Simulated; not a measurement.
**C: single-point calculation (part 2 of 2)**

Continued. System: C (slab, 20 atoms in the cell). Method: DFT, PBEsol, plane waves, PAW, no spin polarisation; cutoff 420 eV, 10×10×1 k-mesh, Gaussian smearing of 0.05 eV. The structure derives from an entry of the Crystallography Open Database. The settings are looser than a standard set-up, so the numbers are not reference values.

Geometry of the input (Å; fractional positions):
```
2.5068  0.0000  0.0000
-1.2534  2.1710  0.0000
0.0000  0.0000  34.0716
C  0.3333  0.6667  0.2201
C  0.0000  0.0000  0.2353
C  0.0000  0.0000  0.2804
C  0.6667  0.3333  0.2955
C  0.6667  0.3333  0.3406
C  0.3333  0.6667  0.3558
C  0.3333  0.6667  0.4016
C  0.6667  0.3333  0.4168
C  0.6667  0.3333  0.4619
C  0.0000  0.0000  0.4771
C  0.0000  0.0000  0.5229
C  0.6667  0.3333  0.5381
C  0.6667  0.3333  0.5832
C  0.3333  0.6667  0.5983
C  0.3333  0.6667  0.6434
C  0.0000  0.0000  0.6586
C  0.0000  0.0000  0.7044
C  0.3333  0.6667  0.7196
C  0.3333  0.6667  0.7647
C  0.6667  0.3333  0.7799
```

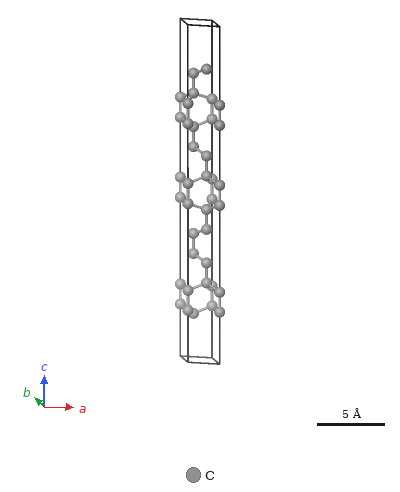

**Figure 1.** The structure as given in the input (ball-and-stick view of the cell of the calculation, with the vacuum cut short, seen slightly off an axis). An atom can appear more than once, as a periodic image.

## Log, continued
```
SCF iter   1: F=—  HF=-4933.202508 eV  |F-HF|=—  |Δ(HF+E_count)|=         —  Δρ=1.06e-1  dr2=1.53e1  ethr=3.10e-3  p=-0.000 e·Å  D=-1.11e-6 V/Å  ΔV_dip=0.00 eV  dr2_dipole=5.66e-2  V_vac-E_F(+/−)=8.33/8.33 eV  ⟨swp⟩=8.3  Hψ=4759  notcnv=0  defer=134
efield: sawtooth ramp at fractional position 0.9800 (placed from the atoms, in the widest stretch of the axis that holds none; the zero of the levels goes with the place), width 0.0400; the density the first Hamiltonian is built on has a dipole p = -0.000 e·Å; the dipole correction subtracts the counter field D = -1.11e-6 V/Å, which shifts the + side's vacuum level by +0.00 eV against the − side's; the planar-averaged density in the ramp window peaks in size at 2.6e-7 e/Å³
preconditioner: auto → LDOS  [metal: Δε(μ)=0.014 eV  Ē_g=16.805 eV  σ=0.050 eV  W_gap=0.16  n_scr=24 (ndim 8)  ℏωp=24.4 eV  f_vac=0.351  D(μ)=21.44/eV (n_scr^D=282)  β→1.0]
SCF iter   2: F=—  HF=-4928.174515 eV  |F-HF|=—  |Δ(HF+E_count)|=    5.03e0  Δρ=2.83e-2  dr2=1.20e0  ethr=3.10e-3  p=-0.001 e·Å  D=-1.06e-3 V/Å  ΔV_dip=0.04 eV  dr2_dipole=5.58e-2  V_vac-E_F(+/−)=7.49/7.45 eV  ⟨swp⟩=3.4  Hψ=1723  notcnv=0  defer=182
SCF iter   3: F=—  HF=-4927.988217 eV  |F-HF|=—  |Δ(HF+E_count)|=   1.86e-1  Δρ=8.11e-3  dr2=2.51e-1  ethr=1.51e-3  p=-0.001 e·Å  D=-1.14e-3 V/Å  ΔV_dip=0.04 eV  dr2_dipole=2.34e-3  V_vac-E_F(+/−)=7.11/7.07 eV  ⟨swp⟩=3.8  Hψ=1414  notcnv=0  defer=182
SCF iter   4: F=—  HF=-4928.055700 eV  |F-HF|=—  |Δ(HF+E_count)|=   6.75e-2  Δρ=8.51e-3  dr2=4.02e-1  ethr=3.14e-4  p=-0.001 e·Å  D=-1.15e-3 V/Å  ΔV_dip=0.04 eV  dr2_dipole=2.83e-2  V_vac-E_F(+/−)=6.65/6.61 eV  ⟨swp⟩=5.0  Hψ=2189  notcnv=0  defer=184
SCF iter   5: F=—  HF=-4927.979338 eV  |F-HF|=—  |Δ(HF+E_count)|=   7.64e-2  Δρ=3.14e-3  dr2=8.45e-2  ethr=3.14e-4  p=-0.001 e·Å  D=-1.20e-3 V/Å  ΔV_dip=0.04 eV  dr2_dipole=2.37e-2  V_vac-E_F(+/−)=6.55/6.51 eV  ⟨swp⟩=4.0  Hψ=1344  notcnv=0  defer=189
SCF iter   6: F=—  HF=-4927.986964 eV  |F-HF|=—  |Δ(HF+E_count)|=   7.63e-3  Δρ=2.58e-3  dr2=4.81e-2  ethr=1.06e-4  p=-0.001 e·Å  D=-1.10e-3 V/Å  ΔV_dip=0.04 eV  dr2_dipole=8.42e-4  V_vac-E_F(+/−)=6.25/6.21 eV  ⟨swp⟩=2.9  Hψ=1170  notcnv=0  defer=190
SCF iter   7: F=—  HF=-4927.988334 eV  |F-HF|=—  |Δ(HF+E_count)|=   1.37e-3  Δρ=1.90e-3  dr2=2.29e-2  ethr=6.01e-5  p=-0.001 e·Å  D=-1.05e-3 V/Å  ΔV_dip=0.04 eV  dr2_dipole=3.89e-5  V_vac-E_F(+/−)=5.86/5.82 eV  ⟨swp⟩=4.2  Hψ=1318  notcnv=0  defer=190
SCF iter   8: F=—  HF=-4927.986220 eV  |F-HF|=—  |Δ(HF+E_count)|=   2.11e-3  Δρ=1.58e-3  dr2=1.38e-2  ethr=2.87e-5  p=-0.001 e·Å  D=-1.02e-3 V/Å  ΔV_dip=0.03 eV  dr2_dipole=1.64e-4  V_vac-E_F(+/−)=5.75/5.72 eV  ⟨swp⟩=3.4  Hψ=1233  notcnv=0  defer=187
SCF iter   9: F=—  HF=-4927.986577 eV  |F-HF|=—  |Δ(HF+E_count)|=   3.57e-4  Δρ=1.38e-3  dr2=1.15e-2  ethr=1.73e-5  p=-0.001 e·Å  D=-9.22e-4 V/Å  ΔV_dip=0.03 eV  dr2_dipole=3.44e-4  V_vac-E_F(+/−)=5.64/5.61 eV  ⟨swp⟩=2.9  Hψ=1038  notcnv=0  defer=186
SCF iter  10: F=—  HF=-4927.986037 eV  |F-HF|=—  |Δ(HF+E_count)|=   5.40e-4  Δρ=1.22e-3  dr2=8.95e-3  ethr=1.43e-5  p=-0.001 e·Å  D=-8.69e-4 V/Å  ΔV_dip=0.03 eV  dr2_dipole=3.85e-5  V_vac-E_F(+/−)=5.61/5.58 eV  ⟨swp⟩=2.4  Hψ=880  notcnv=0  defer=184
SCF iter  11: F=—  HF=-4927.985855 eV  |F-HF|=—  |Δ(HF+E_count)|=   1.82e-4  Δρ=8.18e-4  dr2=5.19e-3  ethr=1.12e-5  p=-0.001 e·Å  D=-6.80e-4 V/Å  ΔV_dip=0.02 eV  dr2_dipole=3.53e-5  V_vac-E_F(+/−)=5.62/5.59 eV  ⟨swp⟩=2.1  Hψ=790  notcnv=0  defer=184
SCF iter  12: F=—  HF=-4927.985619 eV  |F-HF|=—  |Δ(HF+E_count)|=   2.36e-4  Δρ=4.75e-4  dr2=1.96e-3  ethr=6.49e-6  p=-0.000 e·Å  D=-4.23e-4 V/Å  ΔV_dip=0.01 eV  dr2_dipole=2.70e-5  V_vac-E_F(+/−)=5.64/5.62 eV  ⟨swp⟩=2.9  Hψ=1031  notcnv=0  defer=186
SCF iter  13: F=—  HF=-4927.985553 eV  |F-HF|=—  |Δ(HF+E_count)|=   6.55e-5  Δρ=3.06e-4  dr2=9.21e-4  ethr=2.45e-6  p=-0.000 e·Å  D=-2.68e-4 V/Å  ΔV_dip=0.01 eV  dr2_dipole=3.87e-5  V_vac-E_F(+/−)=5.63/5.62 eV  ⟨swp⟩=2.4  Hψ=1120  notcnv=0  defer=185
SCF iter  14: F=—  HF=-4927.985554 eV  |F-HF|=—  |Δ(HF+E_count)|=   4.98e-7  Δρ=2.52e-4  dr2=5.05e-4  ethr=1.15e-6  p=-0.000 e·Å  D=-2.06e-4 V/Å  ΔV_dip=0.01 eV  dr2_dipole=1.38e-5  V_vac-E_F(+/−)=5.63/5.62 eV  ⟨swp⟩=2.3  Hψ=968  notcnv=0  defer=183
SCF iter  15: F=—  HF=-4927.985563 eV  |F-HF|=—  |Δ(HF+E_count)|=   9.05e-6  Δρ=2.06e-4  dr2=2.51e-4  ethr=6.31e-7  p=-0.000 e·Å  D=-1.60e-4 V/Å  ΔV_dip=0.01 eV  dr2_dipole=2.26e-6  V_vac-E_F(+/−)=5.62/5.61 eV  ⟨swp⟩=2.3  Hψ=994  notcnv=0  defer=183
SCF iter  16: F=—  HF=-4927.985575 eV  |F-HF|=—  |Δ(HF+E_count)|=   1.21e-5  Δρ=1.52e-4  dr2=1.11e-4  ethr=3.13e-7  p=-0.000 e·Å  D=-1.24e-4 V/Å  ΔV_dip=0.00 eV  dr2_dipole=4.24e-6  V_vac-E_F(+/−)=5.61/5.61 eV  ⟨swp⟩=2.3  Hψ=1167  notcnv=0  defer=183
SCF iter  17: F=—  HF=-4927.985568 eV  |F-HF|=—  |Δ(HF+E_count)|=   7.00e-6  Δρ=9.58e-5  dr2=4.57e-5  ethr=1.39e-7  p=-0.000 e·Å  D=-1.16e-4 V/Å  ΔV_dip=0.00 eV  dr2_dipole=1.19e-6  V_vac-E_F(+/−)=5.60/5.60 eV  ⟨swp⟩=2.3  Hψ=1091  notcnv=0  defer=183
SCF iter  18: F=—  HF=-4927.985598 eV  |F-HF|=—  |Δ(HF+E_count)|=   3.01e-5  Δρ=5.29e-5  dr2=1.38e-5  ethr=5.71e-8  p=-0.000 e·Å  D=-1.22e-4 V/Å  ΔV_dip=0.00 eV  dr2_dipole=1.43e-8  V_vac-E_F(+/−)=5.60/5.60 eV  ⟨swp⟩=2.2  Hψ=1048  notcnv=0  defer=183
SCF iter  19: F=—  HF=-4927.985609 eV  |F-HF|=—  |Δ(HF+E_count)|=   1.07e-5  Δρ=3.66e-5  dr2=7.30e-6  ethr=1.73e-8  p=-0.000 e·Å  D=-1.30e-4 V/Å  ΔV_dip=0.00 eV  dr2_dipole=1.18e-7  V_vac-E_F(+/−)=5.60/5.60 eV  ⟨swp⟩=2.5  Hψ=1211  notcnv=0  defer=182
SCF iter  20: F=—  HF=-4927.985578 eV  |F-HF|=—  |Δ(HF+E_count)|=   3.06e-5  Δρ=2.31e-5  dr2=2.29e-6  ethr=9.12e-9  p=-0.000 e·Å  D=-1.40e-4 V/Å  ΔV_dip=0.00 eV  dr2_dipole=8.55e-8  V_vac-E_F(+/−)=5.61/5.60 eV  ⟨swp⟩=2.4  Hψ=1221  notcnv=0  defer=182
SCF iter  21: F=—  HF=-4927.985579 eV  |F-HF|=—  |Δ(HF+E_count)|=   1.05e-6  Δρ=1.75e-5  dr2=1.51e-6  ethr=2.87e-9  p=-0.000 e·Å  D=-1.47e-4 V/Å  ΔV_dip=0.01 eV  dr2_dipole=9.59e-11  V_vac-E_F(+/−)=5.61/5.60 eV  ⟨swp⟩=2.5  Hψ=1117  notcnv=0  defer=182
SCF iter  22: F=—  HF=-4927.985580 eV  |F-HF|=—  |Δ(HF+E_count)|=   4.60e-7  Δρ=1.43e-5  dr2=1.18e-6  ethr=1.89e-9  p=-0.000 e·Å  D=-1.52e-4 V/Å  ΔV_dip=0.01 eV  dr2_dipole=8.51e-10  V_vac-E_F(+/−)=5.61/5.60 eV  ⟨swp⟩=1.6  Hψ=855  notcnv=0  defer=182
SCF iter  23: F=—  HF=-4927.985580 eV  |F-HF|=—  |Δ(HF+E_count)|=   1.86e-7  Δρ=1.26e-5  dr2=9.84e-7  ethr=1.48e-9  p=-0.000 e·Å  D=-1.58e-4 V/Å  ΔV_dip=0.01 eV  dr2_dipole=2.66e-8  V_vac-E_F(+/−)=5.61/5.60 eV  ⟨swp⟩=2.4  Hψ=862  notcnv=0  defer=182
SCF iter  24: F=—  HF=-4927.985580 eV  |F-HF|=—  |Δ(HF+E_count)|=   7.67e-8  Δρ=8.82e-6  dr2=6.29e-7  ethr=1.23e-9  p=-0.000 e·Å  D=-1.64e-4 V/Å  ΔV_dip=0.01 eV  dr2_dipole=4.87e-8  V_vac-E_F(+/−)=5.61/5.60 eV  ⟨swp⟩=2.0  Hψ=902  notcnv=0  defer=182
SCF iter  25: F=—  HF=-4927.985580 eV  |F-HF|=—  |Δ(HF+E_count)|=   6.53e-8  Δρ=5.92e-6  dr2=2.73e-7  ethr=7.86e-10  p=-0.000 e·Å  D=-1.73e-4 V/Å  ΔV_dip=0.01 eV  dr2_dipole=7.82e-8  V_vac-E_F(+/−)=5.61/5.60 eV  ⟨swp⟩=2.1  Hψ=948  notcnv=0  defer=182
SCF iter  26: F=—  HF=-4927.985580 eV  |F-HF|=—  |Δ(HF+E_count)|=   3.11e-8  Δρ=5.24e-6  dr2=1.96e-7  ethr=3.41e-10  p=-0.000 e·Å  D=-1.75e-4 V/Å  ΔV_dip=0.01 eV  dr2_dipole=8.32e-8  V_vac-E_F(+/−)=5.61/5.60 eV  ⟨swp⟩=1.6  Hψ=701  notcnv=0  defer=182
SCF iter  27: F=—  HF=-4927.985580 eV  |F-HF|=—  |Δ(HF+E_count)|=   7.86e-8  Δρ=4.15e-6  dr2=1.20e-7  ethr=2.45e-10  p=-0.000 e·Å  D=-1.79e-4 V/Å  ΔV_dip=0.01 eV  dr2_dipole=8.80e-8  V_vac-E_F(+/−)=5.61/5.60 eV  ⟨swp⟩=2.4  Hψ=1013  notcnv=0  defer=182
SCF iter  28: F=—  HF=-4927.985580 eV  |F-HF|=—  |Δ(HF+E_count)|=   4.07e-8  Δρ=2.89e-6  dr2=6.63e-8  ethr=1.50e-10  p=-0.000 e·Å  D=-1.81e-4 V/Å  ΔV_dip=0.01 eV  dr2_dipole=6.52e-8  V_vac-E_F(+/−)=5.61/5.60 eV  ⟨swp⟩=2.1  Hψ=918  notcnv=0  defer=182
SCF iter  29: F=—  HF=-4927.985580 eV  |F-HF|=—  |Δ(HF+E_count)|=   1.54e-8  Δρ=2.28e-6  dr2=4.32e-8  ethr=8.28e-11  p=-0.000 e·Å  D=-1.83e-4 V/Å  ΔV_dip=0.01 eV  dr2_dipole=4.23e-8  V_vac-E_F(+/−)=5.61/5.60 eV  ⟨swp⟩=2.2  Hψ=948  notcnv=0  defer=182
SCF iter  30: F=—  HF=-4927.985580 eV  |F-HF|=—  |Δ(HF+E_count)|=  6.98e-10  Δρ=1.95e-6  dr2=3.11e-8  ethr=5.40e-11  p=-0.000 e·Å  D=-1.84e-4 V/Å  ΔV_dip=0.01 eV  dr2_dipole=2.75e-8  V_vac-E_F(+/−)=5.61/5.60 eV  ⟨swp⟩=1.8  Hψ=791  notcnv=0  defer=182
SCF iter  31: F=—  HF=-4927.985580 eV  |F-HF|=—  |Δ(HF+E_count)|=   7.99e-9  Δρ=1.46e-6  dr2=1.99e-8  ethr=3.88e-11  p=-0.000 e·Å  D=-1.86e-4 V/Å  ΔV_dip=0.01 eV  dr2_dipole=1.13e-8  V_vac-E_F(+/−)=5.61/5.60 eV  ⟨swp⟩=1.6  Hψ=670  notcnv=0  defer=182
SCF iter  32: F=-4927.985580 eV  HF=-4927.985580 eV  |F-HF|=1.15e-9  |Δ(HF+E_count)|=   1.23e-9  Δρ=1.08e-6  dr2=9.58e-9  ethr=1.25e-11  p=-0.000 e·Å  D=-1.86e-4 V/Å  ΔV_dip=0.01 eV  dr2_dipole=6.06e-10  V_vac-E_F(+/−)=5.61/5.60 eV  ⟨swp⟩=38.7  Hψ=7617  notcnv=0
SCF 1 converged in 32 iterations: F = -4927.985580 eV  dr2 = 9.58e-9
  greatest PAW one-centre occupation: 0.658 electrons in one spin orbital (limit 2), on the C atom at site 0 (counted from 0), in its partial waves of l = 0
```

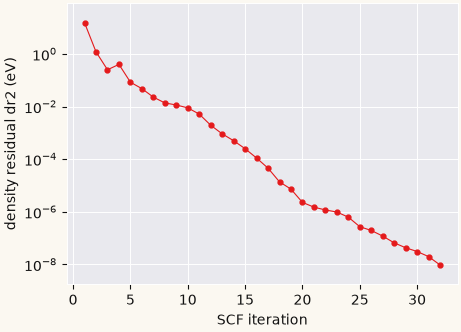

**Figure 2.** Convergence of the self-consistent field: density residual dr2 against the SCF iteration. The residual falls almost steadily, with no more than small rises.

```
SCF converged after 32 iterations
Free energy (F): -4927.985580 eV
Harris-Foulkes:  -4927.985580 eV  (|F-HF|=1.15e-9)
Internal energy: -4927.962840 eV  (E = F + TS)
E sigma→0 (E₀):  -4927.974210 eV
Entropy (-TS):   -0.022741 eV (-1.137 meV/atom)
Fermi energy:    6.484541 eV
Dipole field:    D = -0.000221 V/Å  (p = -0.000226 e·Å, saw-weighted, corrected)
Work function:   Φ+ = 5.6109 eV   Φ− = 5.6034 eV
Levels:          The Fermi level and band energies are counted from a zero that moves with the ramp; work functions are not
--- Per-component energies (eV) ---
  E_band       = -265.795834
  E_kinetic    = 1834.784769
  E_local      = -95814.778972  (includes V_loc(G=0)·N_el)
  E_nonlocal   = 535.821508
  E_hartree    = 47257.038166
  E_xc         = -964.736614
  E_vxc        = -1200.976754  (∫ρ·V_xc dr)
  E_paw        = -1905.961632  (= ΣΔE_a)
  E_vpaw       = -134.701057  (= ΣTr[D̂ρ^β])
  E_aug_tail   = 0.000168  (compensation charges beyond the density's cutoff)
  E_efield     = 0.000000  (sawtooth field / dipole correction)
  E_vefield    = -0.000050  (∫n·V_field dr)
  E_ewald      = 44129.447757
  E_core_change = 0.422010  (= ΣΔE_core)
  E_smearing   = -0.022741  (= −TS)
  E_closure    = -0.000000  (closes the sum)
  Σ components = -4927.985580   (vs F -4927.985580, Δ=0.00e0)
--- Forces (eV/Å), atoms counted from 1 ---
  atom   1  C      0.00000000     0.00000000     4.27561838
  atom   2  C     -0.00000000    -0.00000000    -4.83623200
  atom   3  C      0.00000000     0.00000000     0.85665357
  atom   4  C      0.00000000    -0.00000000    -0.40614146
  atom   5  C      0.00000000     0.00000000     0.15664714
  atom   6  C      0.00000000    -0.00000000    -0.07060425
  atom   7  C      0.00000000    -0.00000000     0.03866525
  atom   8  C      0.00000000     0.00000000    -0.02019815
  atom   9  C      0.00000000    -0.00000000     0.01121181
  atom  10  C      0.00000000     0.00000000    -0.00859027
  atom  11  C      0.00000000     0.00000000     0.00895601
  atom  12  C      0.00000000    -0.00000000    -0.01167478
  atom  13  C      0.00000000     0.00000000     0.01942530
  atom  14  C      0.00000000    -0.00000000    -0.03766730
  atom  15  C      0.00000000     0.00000000     0.07789179
  atom  16  C      0.00000000    -0.00000000    -0.15916037
  atom  17  C      0.00000000    -0.00000000     0.37589801
  atom  18  C     -0.00000000     0.00000000    -0.82111955
  atom  19  C      0.00000000    -0.00000000     4.80932143
  atom  20  C     -0.00000000     0.00000000    -4.25885575
  max |Σ_I F_I| component: 4.48e-5 eV/Å
--- Stress (GPa, compression-positive) ---
        0.109946       0.000000      -0.000000
        0.000000       0.109946      -0.000000
       -0.000000       0.000000      -2.284379
  P = ⅓ Tr σ = -0.6882 GPa (-6.882 kbar)
--- Band table (eV; the first three rows and the last of 14) ---
  k-point 0: bands = ["-16.3516", "-16.0674", "-15.6372", "-15.1352", "-14.4748", "-13.7601", "-12.8997", "-11.9708", "-10.9905", "-10.5251", "-7.7022", "-6.4443", "-5.0212", "-3.5270", "-1.9064", "-0.2847", "1.3764", "2.4443", "2.4443", "2.6692", "2.6692", "2.9605", "2.9615", "2.9615", "3.3605", "3.3605", "3.7550", "3.7550", "4.2594", "4.2594", "4.3612", "4.7010", "4.7010", "5.1129", "5.1129", "5.7937", "5.7937", "5.8375", "5.8375", "6.5044", "6.5822", "10.8267", "10.8267", "11.1744", "11.3144", "11.3144", "11.7080", "11.8191", "11.8191", "11.9823", "12.0423", "12.6611", "12.6611", "12.7537", "12.8920", "12.9643", "12.9643", "13.2486", "13.6407", "13.7850"]
  k-point 1: bands = ["-16.1024", "-15.8187", "-15.3894", "-14.8883", "-14.2297", "-13.5168", "-12.6594", "-11.7343", "-10.7589", "-10.3010", "-7.4765", "-6.2299", "-4.8212", "-3.3469", "-1.7548", "-0.1774", "1.2277", "1.3989", "1.4891", "1.7948", "1.9129", "2.1462", "2.2057", "2.4699", "2.6297", "2.8532", "2.8704", "3.2269", "3.3121", "3.5948", "3.8168", "4.0825", "4.2093", "4.2936", "4.7002", "4.7215", "4.7427", "5.3981", "5.4368", "6.6061", "6.6333", "10.8385", "11.0906", "11.3891", "11.5188", "11.7904", "11.8833", "12.0773", "12.2905", "12.3698", "12.4386", "12.5415", "12.9521", "13.2407", "13.2476", "13.4387", "13.5342", "13.6768", "13.7220", "14.0059"]
  k-point 2: bands = ["-15.3586", "-15.0764", "-14.6500", "-14.1517", "-13.4990", "-12.7916", "-11.9443", "-11.0311", "-10.0699", "-9.6333", "-6.8269", "-5.6208", "-4.2691", "-2.8883", "-1.5647", "-1.2522", "-1.1444", "-0.7772", "-0.4116", "0.0107", "0.1968", "0.8372", "0.8426", "1.0864", "1.1610", "1.4418", "1.5433", "1.8502", "1.8725", "2.3436", "2.4197", "2.5156", "2.8549", "2.9451", "3.3765", "3.6155", "3.8282", "4.4996", "4.5312", "6.5258", "6.5294", "10.4276", "10.6851", "11.1386", "11.5904", "12.0866", "12.4710", "12.5718", "12.8882", "13.0371", "13.1104", "13.1271", "13.2384", "13.7919", "13.9878", "14.1031", "14.3979", "14.5368", "14.6106", "14.6289"]
  k-point 13: bands = ["-10.0633", "-9.8086", "-9.4743", "-9.0321", "-8.6410", "-8.2335", "-8.1838", "-7.9346", "-7.9104", "-6.7065", "-6.4909", "-6.3678", "-6.1362", "-6.0038", "-5.7848", "-5.5174", "-5.4403", "-5.0381", "-4.8292", "-4.4814", "-4.3238", "-3.9530", "-3.8910", "-3.3234", "-2.8680", "-2.6958", "-2.2755", "-2.0089", "-1.8671", "-1.5924", "-1.4151", "-0.8033", "-0.3342", "0.0949", "0.2859", "0.4570", "0.6995", "0.9786", "1.1032", "6.4263", "6.4525", "10.7217", "11.0122", "11.5482", "12.1934", "13.0063", "13.4324", "13.8998", "14.2140", "14.8044", "15.0510", "15.3639", "16.0479", "16.1583", "16.5664", "17.1692", "17.3438", "17.4089", "17.5327", "17.5787"]
```

## Summary

- outcome: converged
- electrons treated: 80
- free energy: −4927.9856 eV
- Fermi energy: 6.485 eV
- gap on the k-point mesh: none (metallic)
- largest force (length of the vector): 4.836 eV/Å
- wall time: 9.5 s (CPU time 18 s)
- peak memory: 0.48 GiB

## Notes

Settings noted for this run: scf.convergence.dr2_threshold set to 1e-08; scf.initial_density.chi_scale set to 0.3; kpoints.mp_grid.grid set to [10, 10, 1] (from [12, 12, 1]). These settings are looser than, or depart from, a standard set-up, so the numbers are not reference values for this system. Warnings of the run: the SCF threshold is looser than advised for the printed stress.

Hardware: 2 threads of Intel Xeon 6975P-C (Granite Rapids). The host was shared with other jobs. The program was a development build.
